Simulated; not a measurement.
## Run report: CdTe, band-structure calculation

CdTe (F-43m, 2 atoms in the cell), computed with DFT PBE, spin-orbit coupling, plane waves, PAW.

The structure derives from an entry of the Crystallography Open Database. Figures and captions count atoms from 1; the log counts them from 0 in places.

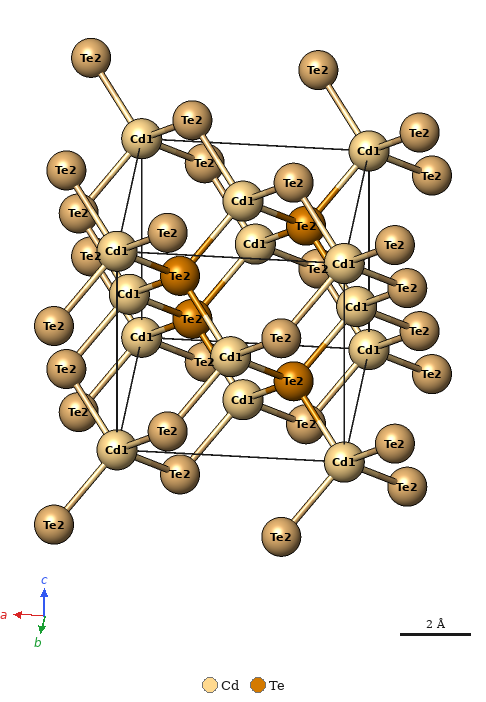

*The structure as given in the input (ball-and-stick view of the cell 4 times as large as that of the calculation, set on its symmetry axes, seen at an oblique angle; neighbours outside the cell are drawn fainter; atoms are numbered from 1 in the order of the input). An atom can appear more than once, as a periodic image.*

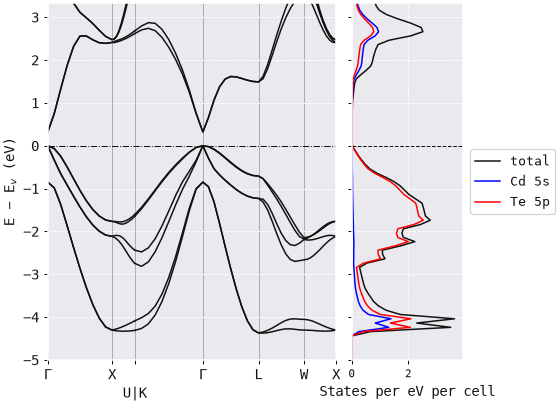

*Band structure along Γ–X–U|K–Γ–L–W–X and density of states (projected on Löwdin-orthogonalised atomic shells), with energies from the valence-band top.*

There is a gap of 0.32 eV on this path, direct, at Γ.

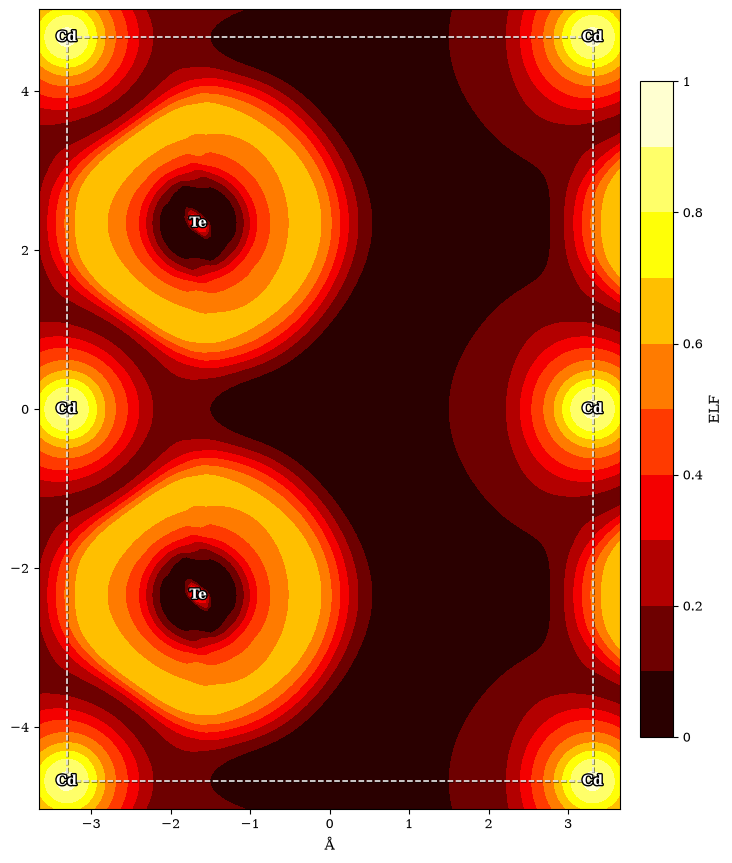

*ELF on the (011) plane of the conventional cell.*

The section cuts through Cd and Te sites. Cd–Te (2.87 Å): the ELF peaks at about 0.70 in the valence shell of Te, 1.2 Å from its nucleus, and drops to about 0.15 between the two atoms. The strong features right at Cd lie inside the PAW spheres (semicore, d or f shells) and say nothing about bonding. The plotted fields are those of the smooth pseudo-waves, so they aren't physical inside the PAW spheres.

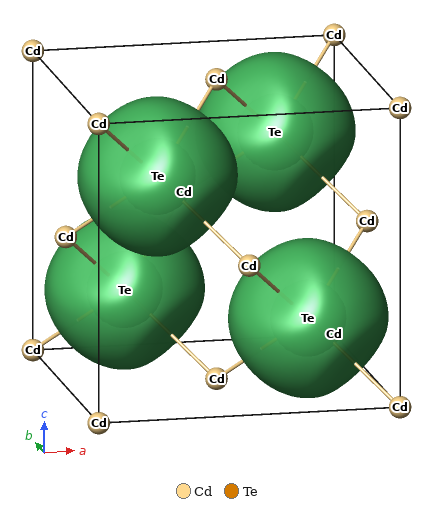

*Isosurface of the ELF at 0.45 (green), seen slightly off an axis. Core shells and regions of very low density are left out. Sticks mark near contacts. The outline is the cell set on symmetry axes.*

Along the contacts the grid gives the following. Cd–Te (2.87 Å): the ELF peaks at about 0.70 in the valence shell of Te, 1.2 Å from its nucleus, and drops to about 0.15 between the two atoms.

The input and output of the run follow.

**The input**
```yaml
crystal:
  lattice:
    - [0.0, 3.3086866433, 3.3086866433]
    - [3.3086866433, 0.0, 3.3086866433]
    - [3.3086866433, 3.3086866433, 0.0]
  atoms:
    - { symbol: Cd, position: [0.0, 0.0, 0.0] }
    - { symbol: Te, position: [0.25, 0.25, 0.25] }
basis:
  ecutwfc: 420
kpoints:
  mp_grid: { grid: [10, 10, 10] }
  band_path:
    path:
      - [[0.0, 0.0, 0.0], [-0.5, -0.5, 0.0], [-0.375, -0.375, 0.25]]
      - [[-0.375, 0.0, 0.375], [0.0, 0.0, 0.0], [0.0, 0.0, 0.5], [-0.5, -0.25, 0.25], [-0.5, -0.5, 0.0]]
    npoints: 10
hamiltonian:
  xc: pbe
scf:
  occupations: { method: gaussian, width: 0.02 }
output:
  forces: true
  stress: true
  eigenvalues: true
  populations: true
  dos: { projected: true, de: 0.02 }
  bader: false
  write_density: true
  write_potential: true
  elf: true
  volumetric_format: npy
magnetization:
  noncollinear: true
  spin_orbit: true
```

Command:
```bash
dft run input.yaml --threads 1 --pin off --max-ram 2560MiB --backend cpu --events-out ev --progress --plain --runs-dir out
```

**Output**
```
Engine: dft, aarch64-unknown-linux-gnu
Pseudopotentials: kind: paw_fr
Pseudopotential: Cd, paw_fr, valence charge 20, recommended cutoff 420 eV (normal), Cd.paw#standard-fr
Pseudopotential: Te, paw_fr, valence charge 16, recommended cutoff 420 eV (normal), Te.paw#standard-fr
Functional definition: PBE
  parameter kappa = 0.804
  parameter beta = 0.06672455060314922
  exchange = pbe_x(kappa = kappa, mu = beta*pi^2/3)
  correlation = pbe_c(beta = beta)
non-collinear run that drives no moment, with spin-orbit: no starting moment large enough to seed its density (crystal.atoms[].spin), no starting occupations that ask for one, no magnetisation constraint and no magnetic field, so the semilocal B_xc is pinned to zero
Crystal: 2 atoms, lattice volume = 72.443 Å³
Basis set: ecut = 420 eV, 1411 PW (Γ), exchange–correlation on 64×64×64 points (8 copies of the dense FFT grid, shifted against one another)
Bands: 44, of which v1, the nominal top of the filled ones, is band 36 counted from 1 (35 counted from 0)
Symmetry: 24 space group operations + 24 with time reversal
Magnetic group: BNS 216.75 (UNI 1577), of the structure as read, at distance tolerance 4.2e-5 Å
k-points: 47 of 1000 (time reversal used)
Projection manifold: j_resolved (fully-relativistic pseudo-atomic orbitals)
Non-local potential: Cd, projectors of the file, l = 0: 3, l = 1: 4, l = 2: 4, l = 3: 2
Non-local potential: Te, projectors of the file, l = 0: 2, l = 1: 4, l = 2: 4, l = 3: 4
PAW form: soft (Blöchl's): semilocal exchange-correlation on the pseudo side does not see the compensation charge
PAW one-centre angular grid: Cd, 590 points (default); XC on 64 Gauss nodes
PAW one-centre angular grid: Te, 590 points (default); XC on 64 Gauss nodes
Initial density: superposition of atomic densities (chi_scale 0.1, normalization cell, long waves kept (reshape's long-wave potential 0.00 eV rms))
Initial wavefunctions: pseudopotential atomic-orbital guess
Functional: x = pbe(κ = 0.804, μ = 0.2195149727645171), c = pbe(β = 0.06672455060314922)
SCF iter   1: F=—  HF=-15240.794744 eV  |F-HF|=—  |Δ(HF+E_count)|=         —  Δρ=2.25e-2  dr2=2.53e-1  dr2_m=0.00e0 (ungated)  ethr=3.10e-3  |M|=0.00e0 ∫|m|=0.00e0 μB  |m|>n=0.0e0 m-floor=0.0e0 τ_xc=0.0e0  β_m=0.30  ⟨swp⟩=9.9  Hψ=11176  notcnv=0
preconditioner: auto → none  [insulator: Δε(μ)=0.266 eV  Ē_g=11.345 eV  σ=0.020 eV  W_gap=1.00  n_scr=14 (ndim 8)  ℏωp=18.5 eV  f_vac=0.180  D(μ)=0.00/eV (n_scr^D=0)  ε∞_Penn≈3.7]
SCF iter   2: F=—  HF=-15240.746934 eV  |F-HF|=—  |Δ(HF+E_count)|=   4.78e-2  Δρ=1.23e-2  dr2=7.72e-2  dr2_m=0.00e0 (ungated)  ethr=7.04e-4  |M|=0.00e0 ∫|m|=0.00e0 μB  |m|>n=0.0e0 m-floor=0.0e0 τ_xc=0.0e0  β_m=0.45  ⟨swp⟩=2.8  Hψ=3344  notcnv=0  defer=158
SCF iter   3: F=—  HF=-15240.740578 eV  |F-HF|=—  |Δ(HF+E_count)|=   6.36e-3  Δρ=3.98e-3  dr2=7.43e-3  dr2_m=0.00e0 (ungated)  ethr=2.15e-4  |M|=0.00e0 ∫|m|=0.00e0 μB  |m|>n=0.0e0 m-floor=0.0e0 τ_xc=0.0e0  β_m=0.52  ⟨swp⟩=3.0  Hψ=3051  notcnv=0  defer=158
SCF iter   4: F=—  HF=-15240.741129 eV  |F-HF|=—  |Δ(HF+E_count)|=   5.51e-4  Δρ=6.29e-4  dr2=1.29e-4  dr2_m=0.00e0 (ungated)  ethr=2.06e-5  |M|=0.00e0 ∫|m|=0.00e0 μB  |m|>n=0.0e0 m-floor=0.0e0 τ_xc=0.0e0  β_m=0.55  ⟨swp⟩=2.2  Hψ=3172  notcnv=0  defer=158
SCF iter   5: F=—  HF=-15240.741186 eV  |F-HF|=—  |Δ(HF+E_count)|=   5.65e-5  Δρ=1.82e-4  dr2=9.03e-6  dr2_m=0.00e0 (ungated)  ethr=3.58e-7  |M|=0.00e0 ∫|m|=0.00e0 μB  |m|>n=0.0e0 m-floor=0.0e0 τ_xc=0.0e0  β_m=0.60  ⟨swp⟩=2.1  Hψ=2762  notcnv=0  defer=158
SCF iter   6: F=—  HF=-15240.741182 eV  |F-HF|=—  |Δ(HF+E_count)|=   3.91e-6  Δρ=3.84e-5  dr2=4.94e-7  dr2_m=0.00e0 (ungated)  ethr=2.51e-8  |M|=0.00e0 ∫|m|=0.00e0 μB  |m|>n=0.0e0 m-floor=0.0e0 τ_xc=0.0e0  β_m=0.72  ⟨swp⟩=2.0  Hψ=3230  notcnv=0  defer=158
SCF iter   7: F=-15240.741183 eV  HF=-15240.741183 eV  |F-HF|=6.92e-9  |Δ(HF+E_count)|=   7.36e-7  Δρ=3.29e-6  dr2=8.47e-9  dr2_m=0.00e0 (ungated)  ethr=2.78e-10  |M|=0.00e0 ∫|m|=0.00e0 μB  |m|>n=0.0e0 m-floor=0.0e0 τ_xc=0.0e0  ⟨swp⟩=15.4  Hψ=14593  notcnv=0
SCF 1 converged in 7 iterations: F = -15240.741183 eV  dr2 = 8.47e-9
  greatest PAW one-centre occupation: 1.000 electrons in one spin orbital (limit 2), on the Cd atom at site 0 (counted from 0), in its partial waves of l = 0
NSCF: frozen V_eff on 62 k-points
SCF converged after 7 iterations
Magnetization: |M| = 0.0000 μB,  M = (+0.0000, +0.0000, +0.0000) μB
Absolute magnetization: 0.0000 μB (∫|m|)
  site 0: m = (+0.0000, +0.0000, +0.0000) μB, |m| = 0.0000 μB  (R = 1.18 Å)
  site 1: m = (+0.0000, +0.0000, +0.0000) μB, |m| = 0.0000 μB  (R = 1.18 Å)
Free energy (F): -15240.741183 eV
Harris-Foulkes:  -15240.741183 eV  (|F-HF|=6.92e-9)
Internal energy: -15240.741183 eV  (E = F + TS)
E sigma→0 (E₀):  -15240.741183 eV
Fermi energy:    7.039137 eV
--- Per-component energies (eV) ---
  E_band       = -815.343780
  E_kinetic    = 684.959875
  E_local      = -5554.148498  (includes V_loc(G=0)·N_el)
  E_nonlocal   = -278.139059
  E_hartree    = 2788.669423
  E_xc         = -300.699730
  E_vxc        = -325.228317  (∫ρ·V_xc dr)
  E_paw        = -8750.570374  (= ΣΔE_a)
  E_vpaw       = -920.125278  (= ΣTr[D̂ρ^β])
  E_aug_tail   = -0.000158  (compensation charges beyond the density's cutoff)
  E_ewald      = -3830.812663
  E_smearing   = -0.000000  (= −TS)
  E_closure    = 0.000000  (closes the sum)
  Σ components = -15240.741183   (vs F -15240.741183, Δ=0.00e0)
--- Forces (eV/Å), atoms counted from 1 ---
  atom   1  Cd     0.00000000    -0.00000000    -0.00000000
  atom   2  Te    -0.00000000     0.00000000     0.00000000
  max |Σ_I F_I| component: 1.30e-16 eV/Å
--- Stress (GPa, compression-positive) ---
        0.042138       0.000000      -0.000000
        0.000000       0.042138       0.000000
       -0.000000       0.000000       0.042138
  P = ⅓ Tr σ = 0.0421 GPa (0.421 kbar)
--- Band table (eV; the first three rows and the last of 47) ---
  k-point 0: bands = ["-95.3432", "-95.3432", "-60.4546", "-60.4546", "-54.6339", "-54.6339", "-54.6339", "-54.6339", "-30.1140", "-30.1140", "-30.1140", "-30.1140", "-28.6521", "-28.6521", "-28.6482", "-28.6482", "-28.6482", "-28.6482", "-4.2138", "-4.2138", "-1.7982", "-1.7982", "-1.7982", "-1.7982", "-1.2301", "-1.2301", "-1.0540", "-1.0540", "-1.0540", "-1.0540", "6.0296", "6.0296", "6.8780", "6.8780", "6.8780", "6.8780", "7.1994", "7.1994", "11.0266", "11.0266", "11.3668", "11.3668", "11.3668", "11.3668"]
  k-point 1: bands = ["-95.3432", "-95.3432", "-60.4546", "-60.4546", "-54.6339", "-54.6339", "-54.6339", "-54.6339", "-30.1140", "-30.1140", "-30.1140", "-30.1140", "-28.6521", "-28.6521", "-28.6483", "-28.6483", "-28.6482", "-28.6482", "-4.1812", "-4.1812", "-1.8029", "-1.7900", "-1.7811", "-1.7811", "-1.2168", "-1.2168", "-1.0581", "-1.0516", "-1.0516", "-1.0418", "5.5667", "5.5667", "6.3421", "6.3421", "6.7898", "6.8004", "7.9418", "7.9418", "11.1043", "11.1043", "11.3561", "11.3561", "11.4965", "11.5021"]
  k-point 2: bands = ["-95.3432", "-95.3432", "-60.4546", "-60.4546", "-54.6339", "-54.6339", "-54.6339", "-54.6339", "-30.1140", "-30.1139", "-30.1139", "-30.1139", "-28.6520", "-28.6520", "-28.6483", "-28.6483", "-28.6482", "-28.6481", "-4.0957", "-4.0957", "-1.8027", "-1.7818", "-1.7313", "-1.7313", "-1.1827", "-1.1827", "-1.0520", "-1.0340", "-1.0340", "-1.0257", "4.5303", "4.5303", "6.0730", "6.0730", "6.5893", "6.6053", "8.4319", "8.4319", "11.4563", "11.4563", "11.5635", "11.5635", "11.7677", "11.7757"]
  k-point 46: bands = ["-95.3432", "-95.3432", "-60.4547", "-60.4547", "-54.6340", "-54.6339", "-54.6339", "-54.6339", "-30.1139", "-30.1139", "-30.1139", "-30.1138", "-28.6519", "-28.6518", "-28.6482", "-28.6481", "-28.6481", "-28.6481", "-3.7870", "-3.7640", "-1.7401", "-1.7167", "-1.6765", "-1.4389", "-1.0964", "-1.0772", "-1.0292", "-1.0037", "-0.7034", "-0.5846", "2.5700", "2.8008", "4.2616", "4.6782", "4.7593", "4.7643", "10.2645", "10.6072", "10.8601", "10.8762", "12.5540", "12.6771", "13.1659", "13.1924"]
--- Löwdin populations: 2 sites ---
  site symbol       q [e]
     0     Cd     18.8801
     1     Te     16.9096
  spilling = 0.005841 (of n_electrons = 36.000000)
```

**File populations.tsv**
```
# site	symbol	l	j	q
# orbitals = lowdin
# n_electrons = 36.000000
# spilling = 0.005841
0	Cd	0_4S	0.5	1.996723
0	Cd	0_5S	0.5	0.898588
0	Cd	1_4P	0.5	1.999776
0	Cd	1_4P	1.5	3.999536
0	Cd	2_4D	1.5	3.994553
0	Cd	2_4D	2.5	5.990931
1	Te	0_5S	0.5	1.909445
1	Te	1_5P	0.5	1.721694
1	Te	1_5P	1.5	3.279061
1	Te	2_4D	1.5	3.999783
1	Te	2_4D	2.5	5.999619
```

**Summary**

| quantity | value |
| --- | --- |
| outcome | converged |
| space group (tolerance 0.01 Å) | F-43m (216) |
| electrons treated | 36 |
| free energy | −15240.7412 eV |
| Fermi energy | 7.039 eV |
| gap on the k-point mesh | 0.32 eV |
| gap on the band path | 0.32 eV |
| net moment of the cell | 0.00 μB |
| integrated absolute moment | 0.00 μB |
| pressure | 0.04 GPa |
| largest force (length of the vector) | under 0.001 eV/Å |
| hardware | 1 thread of Arm Neoverse V2, 24 GiB of memory available, shared host |
| wall time | 63 s |
| peak memory | 0.59 GiB |
